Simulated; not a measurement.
# Zr2Cu (I4/mmm): equation of state

Aim: energy against volume of Zr2Cu in PBE, for its equilibrium volume and stiffness.

Everything below comes from runs of the program. Logs are shortened: lines on timing, memory, paths and dates and some standing lists are left out, and cuts for length are marked.

## Step 1: The crystal as given

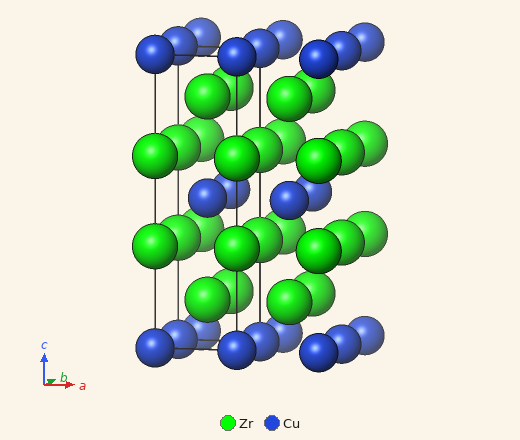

The structure, seen slightly off an axis (zirconium green, copper blue).

The cell comes from a database or a generator and needn't be the stable form of this composition.

## Step 2: Single point, PBE, 18.18 Å³/atom (volume scaled by 0.94)

input.yaml reads:

```yaml
crystal:
  lattice:
    - [-1.5779526367, 1.5779526367, 5.4749830291]
    - [1.5779526367, -1.5779526367, 5.4749830291]
    - [1.5779526367, 1.5779526367, -5.4749830291]
  atoms:
    - { symbol: Zr, position: [0.65372506, 0.65372506, 0.0] }
    - { symbol: Zr, position: [0.34627494, 0.34627494, 0.0] }
    - { symbol: Cu, position: [0.0, 0.0, 0.0] }
hamiltonian:
  xc: pbe
  pseudopotentials: { kind: paw }
kpoints:
  mp_grid: { grid: [12, 12, 12] }
scf:
  occupations: { method: fermi_dirac, width: 0.05 }
output:
  forces: true
  stress: true
  eigenvalues: true
  write_density: true
  write_potential: true
  elf: true
  volumetric_format: npy
```

Potentials or basis: built-in PAW.

The run is started by

```sh
$ dft run input.yaml --threads 2 --pin off --max-ram 5120MiB --backend cpu --events-out ev --progress --plain --runs-dir out
```

What it wrote:

```text
Warning: RAYON_NUM_THREADS=2 ignored (pool sized by the plan → 2); use --threads N
basis.fft_grid_basis auto: the FFT boxes are laid along the combinations [[1, -1, 0], [0, 1, 0], [1, 0, 1]] of the cell's own vectors, 4.463, 5.912 and 3.156 Å long. The dense box has 30×40×24 points. Along the cell's own vectors, as sized, it would have 40×40×40, 2.22 times as many. Of the 16 symmetry operations that the crystal satisfies within crystal.symmetry.tolerance (time reversal apart; of a slab, those that keep its plane) the dense box along the cell's own vectors carries 16, and the one as laid loses 14 of those. basis.fft_grid_basis: typed keeps the cell's own vectors: state it where this run's energies or levels are differenced outside the engine with another run's, or held beside a run that keeps those vectors. Those combinations have planes normal to reciprocal vector 3, as the cell's own vectors have. Each planar average written beside output.write_density, output.write_potential has a row for each plane of the box: 24. The volumetric files lie along those combinations, not along the cell's own vectors: a cube or XSF file states them, and fields.json those of NumPy files.
Engine: dft, aarch64-unknown-linux-gnu
Pseudopotentials: kind: paw
Pseudopotential: Zr, paw, valence charge 12, recommended cutoff 420 eV (normal), Zr.paw
Pseudopotential: Cu, paw, valence charge 19, recommended cutoff 420 eV (normal), Cu.paw
Functional definition: PBE
  parameter kappa = 0.804
  parameter beta = 0.06672455060314922
  exchange = pbe_x(kappa = kappa, mu = beta*pi^2/3)
  correlation = pbe_c(beta = beta)
Crystal: 3 atoms, lattice volume = 54.529 Å³
Basis set: ecut = 420 eV, 1079 PW (Γ), FFT grids on a1−a2, a2, a1+a3, exchange–correlation on 60×80×48 points (8 copies of the dense FFT grid, shifted against one another)
Bands: 26, of which v1, the nominal top of the filled ones, is band 22 counted from 1 (21 counted from 0)
Symmetry: 16 space group operations
Space group: I4/mmm (ITA 139), of the structure as read, at distance tolerance 3.8e-5 Å
k-points: 163 of 1728
Non-local potential: Zr, projectors of the file, l = 0: 3, l = 1: 2, l = 2: 2, l = 3: 2
Non-local potential: Cu, projectors of the file, l = 0: 3, l = 1: 2, l = 2: 3, l = 3: 1
PAW form: soft (Blöchl's): semilocal exchange-correlation on the pseudo side does not see the compensation charge
PAW one-centre angular grid: Zr, 590 points (default); XC on 64 Gauss nodes
PAW one-centre angular grid: Cu, 590 points (default); XC on 64 Gauss nodes
Initial density: superposition of atomic densities (neutral atoms: chi_scale 0, normalization atom), corrected by the library's trained network
Initial wavefunctions: pseudopotential atomic-orbital guess
Functional: x = pbe(κ = 0.804, μ = 0.2195149727645171), c = pbe(β = 0.06672455060314922)
SCF iter   1: F=—  HF=-14993.191051 eV  |F-HF|=—  |Δ(HF+E_count)|=         —  Δρ=5.24e-3  dr2=1.95e-2  ethr=1.77e-3  ⟨swp⟩=4.0  Hψ=14481  notcnv=0
preconditioner: auto → Kerker (q_TF=auto, 2.622 Å⁻¹)  [metal: Δε(μ)=0.008 eV  Ē_g=13.577 eV  σ=0.050 eV  W_gap=0.04  n_scr=12 (ndim 8)  ℏωp=28.0 eV  f_vac=0.000  D(μ)=1.75/eV (n_scr^D=12)]
SCF iter   2: F=—  HF=-14993.190120 eV  |F-HF|=—  |Δ(HF+E_count)|=   9.31e-4  Δρ=3.15e-3  dr2=8.00e-3  ethr=4.55e-5  ⟨swp⟩=1.1  Hψ=5563  notcnv=0
SCF iter   3: F=—  HF=-14993.189363 eV  |F-HF|=—  |Δ(HF+E_count)|=   7.56e-4  Δρ=6.44e-4  dr2=2.64e-4  ethr=1.86e-5  ⟨swp⟩=2.2  Hψ=5946  notcnv=0
SCF iter   4: F=—  HF=-14993.189325 eV  |F-HF|=—  |Δ(HF+E_count)|=   3.87e-5  Δρ=5.10e-4  dr2=8.95e-5  ethr=6.13e-7  ⟨swp⟩=2.0  Hψ=6772  notcnv=0
SCF iter   5: F=—  HF=-14993.189315 eV  |F-HF|=—  |Δ(HF+E_count)|=   9.60e-6  Δρ=1.01e-4  dr2=4.51e-6  ethr=2.08e-7  ⟨swp⟩=2.0  Hψ=5145  notcnv=0
SCF iter   6: F=—  HF=-14993.189314 eV  |F-HF|=—  |Δ(HF+E_count)|=   6.62e-7  Δρ=1.88e-5  dr2=2.01e-7  ethr=1.05e-8  ⟨swp⟩=2.0  Hψ=5725  notcnv=0
SCF iter   7: F=-14993.189314 eV  HF=-14993.189314 eV  |F-HF|=3.47e-9  |Δ(HF+E_count)|=   3.74e-8  Δρ=2.81e-6  dr2=4.55e-9  ethr=2.33e-10  ⟨swp⟩=7.1  Hψ=24843  notcnv=0
SCF 1 converged in 7 iterations: F = -14993.189314 eV  dr2 = 4.55e-9
SCF converged after 7 iterations
Free energy (F): -14993.189314 eV
Harris-Foulkes:  -14993.189314 eV  (|F-HF|=3.47e-9)
Internal energy: -14993.174898 eV  (E = F + TS)
E sigma→0 (E₀):  -14993.182106 eV
Entropy (-TS):   -0.014417 eV (-4.806 meV/atom)
Fermi energy:    15.818094 eV
--- Per-component energies (eV) ---
  E_band       = -538.880850
  E_kinetic    = 970.302530
  E_local      = -6300.784010  (includes V_loc(G=0)·N_el)
  E_nonlocal   = 545.628328
  E_hartree    = 2676.082728
  E_xc         = -415.063488
  E_vxc        = -500.348839  (∫ρ·V_xc dr)
  E_paw        = -7567.249586  (= ΣΔE_a)
  E_vpaw       = -605.846174  (= ΣTr[D̂ρ^β])
  E_aug_tail   = 0.000312  (compensation charges beyond the density's cutoff)
  E_ewald      = -4902.091711
  E_smearing   = -0.014417  (= −TS)
  E_closure    = -0.000000  (closes the sum)
  Σ components = -14993.189314   (vs F -14993.189314, Δ=0.00e0)
--- Forces (eV/Å), atoms counted from 1 ---
  atom   1  Zr     0.00000000     0.00000000     0.00076427
  atom   2  Zr     0.00000000    -0.00000000    -0.00076427
  atom   3  Cu     0.00000000     0.00000000     0.00000000
  max |Σ_I F_I| component: 1.08e-19 eV/Å
--- Stress (GPa, compression-positive) ---
        8.695402      -0.000000       0.000000
       -0.000000       8.695402       0.000000
        0.000000      -0.000000       8.700343
  P = ⅓ Tr σ = 8.6970 GPa (86.970 kbar)
--- Band table (eV; the first three rows and the last of 163) ---
  k-point 0: bands = ["-97.3873", "-54.7688", "-54.7688", "-54.6988", "-32.8972", "-32.7289", "-11.3040", "-10.7178", "-10.7178", "-10.5117", "-10.4651", "-10.4651", "8.8194", "11.7270", "11.8782", "12.4806", "12.5276", "12.5276", "12.6390", "13.8912", "15.5666", "16.1252", "17.8457", "17.8457", "17.9887", "18.6256"]
  k-point 1: bands = ["-97.3873", "-54.7690", "-54.7690", "-54.6987", "-32.8844", "-32.7263", "-11.2863", "-10.7767", "-10.7604", "-10.5192", "-10.4964", "-10.4797", "9.0934", "11.7792", "11.9546", "12.3788", "12.4781", "12.5924", "12.9007", "14.1099", "15.3716", "16.1650", "17.3047", "17.4881", "17.6989", "18.5870"]
  k-point 2: bands = ["-97.3872", "-54.7697", "-54.7697", "-54.6986", "-32.8493", "-32.7193", "-11.2446", "-10.8752", "-10.8751", "-10.6538", "-10.5809", "-10.4522", "9.8375", "11.9307", "12.1336", "12.3186", "12.3777", "12.4468", "13.6401", "14.6297", "14.8905", "16.1750", "17.0151", "17.0378", "17.4482", "17.8680"]
  k-point 162: bands = ["-97.3873", "-54.7688", "-54.7688", "-54.6988", "-32.8829", "-32.7438", "-11.1206", "-10.7310", "-10.7310", "-10.7116", "-10.4510", "-10.4510", "9.8552", "11.2352", "11.5798", "11.5913", "12.5310", "12.5310", "12.6429", "14.3084", "14.8314", "15.8844", "16.8629", "16.8629", "18.8481", "19.4688"]
```

Wall time 8.6 s (2 threads of Arm Neoverse V1, shared host); peak memory 0.47 GiB.

What came out:

```yaml
Free_energy: -14993.1893 eV
Pressure: 8.7 GPa
Band_gap_on_the_k_mesh: none (metal or under the smearing width)
```

## Step 3: Single point, PBE, 18.56 Å³/atom (volume scaled by 0.96)

input.yaml reads:

```yaml
crystal:
  lattice:
    - [-1.5890653454, 1.5890653454, 5.5135405179]
    - [1.5890653454, -1.5890653454, 5.5135405179]
    - [1.5890653454, 1.5890653454, -5.5135405179]
  atoms:
    - { symbol: Zr, position: [0.65372506, 0.65372506, 0.0] }
    - { symbol: Zr, position: [0.34627494, 0.34627494, 0.0] }
    - { symbol: Cu, position: [0.0, 0.0, 0.0] }
hamiltonian:
  xc: pbe
  pseudopotentials: { kind: paw }
kpoints:
  mp_grid: { grid: [12, 12, 12] }
scf:
  occupations: { method: fermi_dirac, width: 0.05 }
output:
  forces: true
  stress: true
  eigenvalues: true
```

Potentials or basis: built-in PAW.

The run is started by

```sh
$ dft run input.yaml --threads 2 --pin off --max-ram 5120MiB --backend cpu --events-out ev --progress --plain --runs-dir out
```

Run time: 5.8 s. Hardware: 2 threads of Arm Neoverse V1, shared host; peak memory 0.47 GiB.

The run converged. Its results:

```
Free energy            : -14993.2417 eV
Pressure               : 5.8 GPa
Largest force          : 0.021 eV/Å
Band gap on the k mesh : none (metal or under the smearing width)
```

## Step 4: Single point, PBE, 18.95 Å³/atom (volume scaled by 0.98)

input.yaml: that of step 3 with these lines changed.

```diff
@@ -2,5 +2,5 @@
   lattice:
-    - [-1.5890653454, 1.5890653454, 5.5135405179]
-    - [1.5890653454, -1.5890653454, 5.5135405179]
-    - [1.5890653454, 1.5890653454, -5.5135405179]
+    - [-1.600024763, 1.600024763, 5.5515661369]
+    - [1.600024763, -1.600024763, 5.5515661369]
+    - [1.600024763, 1.600024763, -5.5515661369]
   atoms:
@@ -20 +20,5 @@
   eigenvalues: true
+  write_density: true
+  write_potential: true
+  elf: true
+  volumetric_format: npy
```

The run is started by

```sh
$ dft run input.yaml --threads 2 --pin off --max-ram 5120MiB --backend cpu --events-out ev --progress --plain --runs-dir out
```

It took 9 s on 2 threads of Arm Neoverse V1, shared host; peak memory 0.48 GiB.

Results (log left out):

```yaml
Free_energy: -14993.2742 eV
Pressure: 3.2 GPa
Largest_force: 0.042 eV/Å
Band_gap_on_the_k_mesh: none (metal or under the smearing width)
```

## Step 5: Single point, PBE, 19.34 Å³/atom

input.yaml reads:

```yaml
crystal:
  lattice:
    - [-1.6108360691, 1.6108360691, 5.5890778568]
    - [1.6108360691, -1.6108360691, 5.5890778568]
    - [1.6108360691, 1.6108360691, -5.5890778568]
  atoms:
    - { symbol: Zr, position: [0.65372506, 0.65372506, 0.0] }
    - { symbol: Zr, position: [0.34627494, 0.34627494, 0.0] }
    - { symbol: Cu, position: [0.0, 0.0, 0.0] }
hamiltonian:
  xc: pbe
  pseudopotentials: { kind: paw }
kpoints:
  mp_grid: { grid: [12, 12, 12] }
scf:
  occupations: { method: fermi_dirac, width: 0.05 }
output:
  forces: true
  stress: true
  eigenvalues: true
```

The run is started by

```sh
$ dft run input.yaml --threads 2 --pin off --max-ram 5120MiB --backend cpu --events-out ev --progress --plain --runs-dir out
```

It took 6 s on 2 threads of Arm Neoverse V1, shared host; peak memory 0.47 GiB.

Results (log left out):

| Property | Result |
| --- | --- |
| Free energy | -14993.2888 eV |
| Pressure | 0.8 GPa |
| Largest force | 0.063 eV/Å |
| Band gap on the k mesh | none (metal or under the smearing width) |

## Step 6: Single point, PBE, 19.72 Å³/atom (volume scaled by 1.02)

input.yaml: that of step 5 with these lines changed.

```diff
@@ -2,5 +2,5 @@
   lattice:
-    - [-1.6108360691, 1.6108360691, 5.5890778568]
-    - [1.6108360691, -1.6108360691, 5.5890778568]
-    - [1.6108360691, 1.6108360691, -5.5890778568]
+    - [-1.6215041685, 1.6215041685, 5.6260926962]
+    - [1.6215041685, -1.6215041685, 5.6260926962]
+    - [1.6215041685, 1.6215041685, -5.6260926962]
   atoms:
```

Potentials or basis: built-in PAW.

The run is started by

```sh
$ dft run input.yaml --threads 2 --pin off --max-ram 5120MiB --backend cpu --events-out ev --progress --plain --runs-dir out
```

It took 6.1 s on 2 threads of Arm Neoverse V1, shared host; peak memory 0.48 GiB.

The run converged. Its results:

```
Free energy            : -14993.2869 eV
Pressure               : -1.3 GPa
Largest force          : 0.084 eV/Å
Band gap on the k mesh : none (metal or under the smearing width)
```

## Step 7: Single point, PBE, 20.11 Å³/atom (volume scaled by 1.04)

input.yaml: that of step 6 with these lines changed.

```diff
@@ -2,5 +2,5 @@
   lattice:
-    - [-1.6215041685, 1.6215041685, 5.6260926962]
-    - [1.6215041685, -1.6215041685, 5.6260926962]
-    - [1.6215041685, 1.6215041685, -5.6260926962]
+    - [-1.6320337114, 1.6320337114, 5.6626267893]
+    - [1.6320337114, -1.6320337114, 5.6626267893]
+    - [1.6320337114, 1.6320337114, -5.6626267893]
   atoms:
```

The run is started by

```sh
$ dft run input.yaml --threads 2 --pin off --max-ram 5120MiB --backend cpu --events-out ev --progress --plain --runs-dir out
```

Wall time 6.1 s (2 threads of Arm Neoverse V1, shared host); peak memory 0.48 GiB.

The run converged. Its results:

```yaml
Free_energy: -14993.2703 eV
Pressure: -3.3 GPa
Largest_force: 0.105 eV/Å
Band_gap_on_the_k_mesh: none (metal or under the smearing width)
```

## Step 8: Single point, PBE, 20.50 Å³/atom (volume scaled by 1.06)

input.yaml: that of step 7 with these lines changed.

```diff
@@ -2,5 +2,5 @@
   lattice:
-    - [-1.6320337114, 1.6320337114, 5.6626267893]
-    - [1.6320337114, -1.6320337114, 5.6626267893]
-    - [1.6320337114, 1.6320337114, -5.6626267893]
+    - [-1.6424291109, 1.6424291109, 5.6986954483]
+    - [1.6424291109, -1.6424291109, 5.6986954483]
+    - [1.6424291109, 1.6424291109, -5.6986954483]
   atoms:
```

The run is started by

```sh
$ dft run input.yaml --threads 2 --pin off --max-ram 5120MiB --backend cpu --events-out ev --progress --plain --runs-dir out
```

Wall time 6.2 s (2 threads of Arm Neoverse V1, shared host); peak memory 0.48 GiB.

Results (log left out):

```
Free energy            : -14993.2401 eV
Pressure               : -5.0 GPa
Largest force          : 0.126 eV/Å
Band gap on the k mesh : none (metal or under the smearing width)
```

## Step 9: Equation of state, PBE

Potentials or basis: built-in PAW.

This step only gathers the single runs of the series.

Results:

| Quantity | Value |
| --- | --- |
| Equilibrium volume | 19.48 Å³/atom |
| Bulk modulus at fixed shape and positions | 109 GPa |
| Pressure derivative of the bulk modulus | 3.9 |

Energy against volume, from the lowest point:
```tsv
volume (Å³/atom)	energy (meV/atom)
18.176	33.15
18.563	15.68
18.950	4.84
19.337	0.00
19.723	0.61
20.110	6.16
20.497	16.20
```

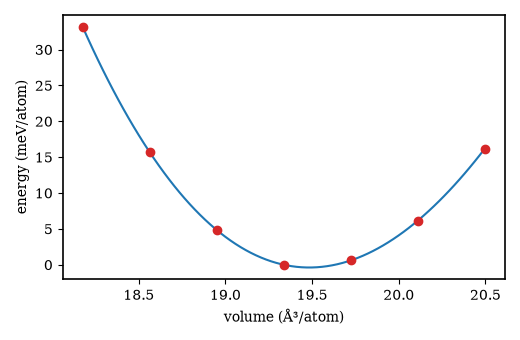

Energy against volume with the fitted curve.

Caveat: the cell was scaled at fixed shape and fractional positions, which overstates the stiffness of a crystal with free parameters, most of all of layers and chains.
